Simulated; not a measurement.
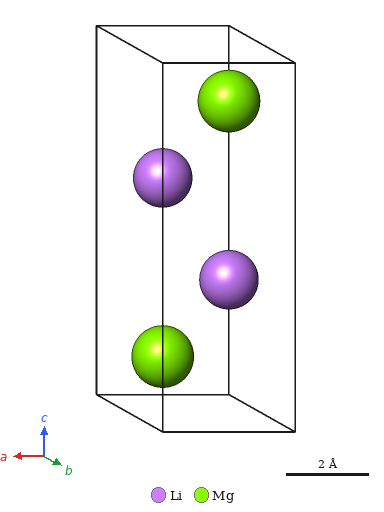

The figure gives a spheres-only picture of the atoms, viewed from a general direction. Lines trace the edges of the conventional unit cell.

LiMg, space group P-3m1 (No. 164), a = 3.27 Å, b = 3.27 Å, c = 9.63 Å, α = 90.00°, β = 90.00°, γ = 120.00°.

Setup: DFT PBEsol, scalar-relativistic, plane waves, PAW; a kinetic-energy cutoff of 420 eV, 15×15×4 k-points, Gaussian smearing of 0.1 eV, no spin polarisation.

> Metal or not?

No gap: in this calculation bands cross the Fermi level.

> Under what pressure is the structure?

The computed pressure is -1.2 GPa (stretched: it would shrink). The stress isn't hydrostatic: its largest component is 2.1 GPa in size.

It goes back to a structure listed in the Materials Project. The cell was then strained or its atoms displaced on purpose. The program was used for an electronic-structure calculation on it.

Timing: the PBEsol single point behind this (4 atoms in its input) took 3.2 s of wall time on one thread (processor not recorded). The command was `dft run input.yaml --threads 1 --pin off --max-ram 1331MiB --backend cpu --events-out ev --progress --plain --runs-dir out`. The program was a development build.
